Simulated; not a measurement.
# BN (slab): what the fields show

The calculation's input:

```
crystal:
  lattice:
    - [2.5087542034, 0.0014369843, 0.0]
    - [1.2531178291, 2.173371902, 0.0]
    - [0.0, 0.0, 32.6]
  atoms:
    - { symbol: B, position: [0.4999824924, 0.4999824924, 0.4493865031] }
    - { symbol: "N", position: [0.8333175176, 0.8333175176, 0.4493865031] }
    - { symbol: B, position: [0.833350841, 0.833350841, 0.5506134969] }
    - { symbol: "N", position: [0.5000158157, 0.5000158157, 0.5506134969] }
  periodic: [true, true, false]
basis:
  ecutwfc: 420
kpoints:
  mp_grid: { grid: [10, 10, 1] }
  band_path:
    path:
      - [0, 0, 0]
      - [0.5, 0, 0]
      - [0.6666666666667, 0.3333333333333, 0]
      - [0, 0, 0]
    npoints: 8
hamiltonian:
  xc: pbe
  dispersion: d3bj
scf:
  occupations: { method: gaussian, width: 0.02 }
output:
  forces: true
  stress: true
  eigenvalues: true
  write_density: true
  write_potential: true
  elf: true
  volumetric_format: npy
relax:
  adjacent_minimum: "off"
  f_tol: 0.01
  max_steps: 50
  constraints: [{ sites: [0, 2], fix: xy }]
```

Command:

```sh
dft run input.yaml --threads 1 --pin off --max-ram 3072MiB --backend cpu --events-out ev --progress --plain --runs-dir out
```

The fields are those of the relaxed geometry.

Computed with DFT PBE+D3(BJ), scalar-relativistic, plane waves, PAW.

In a PAW calculation such maps are meaningful between the atoms, not at the nuclei.

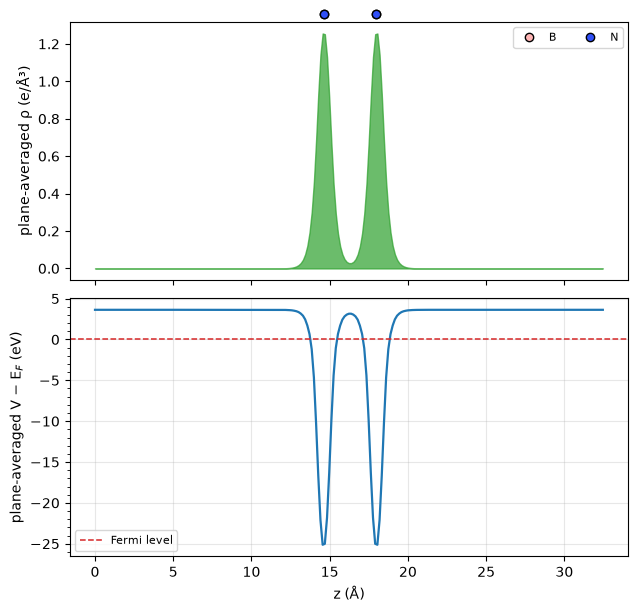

Figure 1. Plane average of the electrostatic potential energy of an electron and of the valence charge density (pseudo) across the slab. Circles mark the heights of the atoms.

How far above the Fermi level of the calculation is the vacuum level?

3.6 eV. The slab has a gap, so where the Fermi level lies in it, or at its edge, is a convention, and this isn't a work function in the metallic sense.

What are the slab's thickness and the vacuum gap?

The outermost nuclei are 3.4 Å apart, in 2 atomic planes; the rest of the cell's height, 29.2 Å, is vacuum.

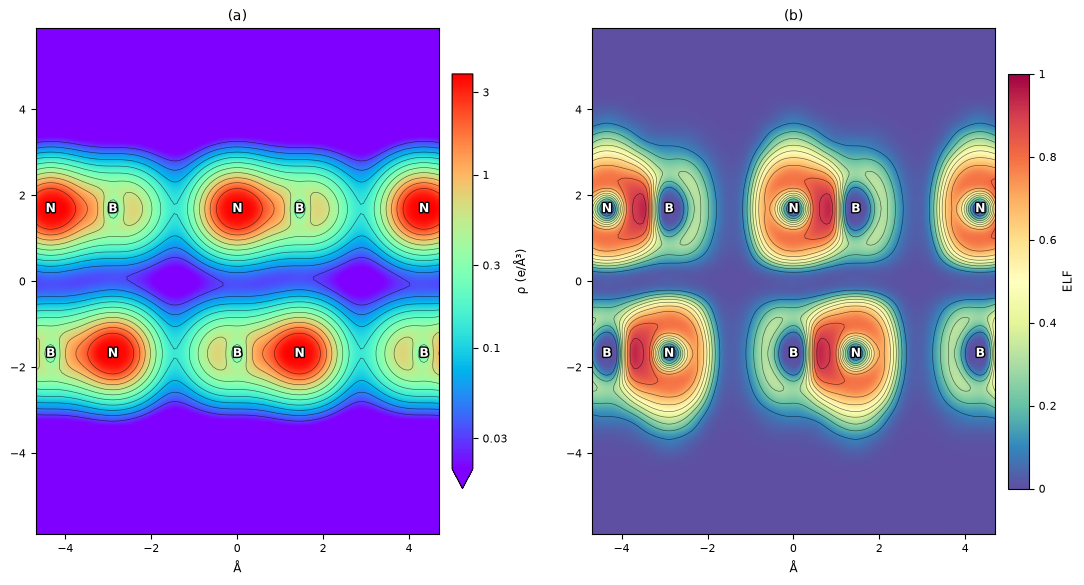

Figure 2. (a) valence electron density; (b) ELF on the (11̄0) plane of the calculation cell, a cut from vacuum to vacuum.

Interpret the plot.

Atoms in the plane: B and N. B–N (1.45 Å): ρ at the midpoint is about 1.8 e/Å³; the ELF peaks at about 0.95 between the atoms (a shared but strongly polarised pair). The density dies away to nearly zero in the vacuum.

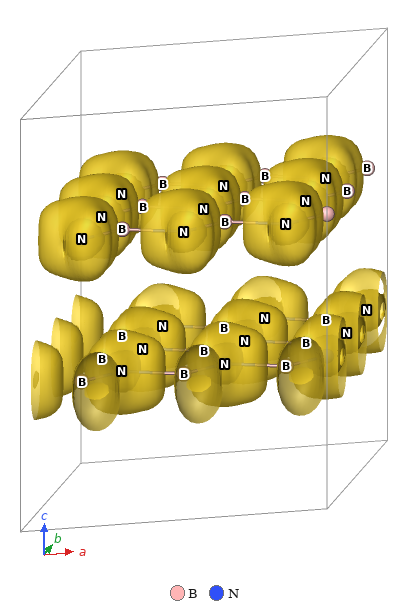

Figure 3. Isosurface of the electron localisation function at 0.7 (yellow), seen slightly off an axis. Only the valence region is drawn (cores and ρ < 0.01 e/Å³ removed). Sticks mark near contacts.

Describe the localisation domains.

The ELF exceeds this value in two regions on N in which the atom's valence shell and bonds are merged, counted in one cell of 4 atoms. Counts are for one cell; the picture repeats the cell along the surface.

Run time: the PBE+D3(BJ) relaxation behind this (4 atoms in its input) took 37 s (wall time) on one thread (processor not recorded). The program was a development build.
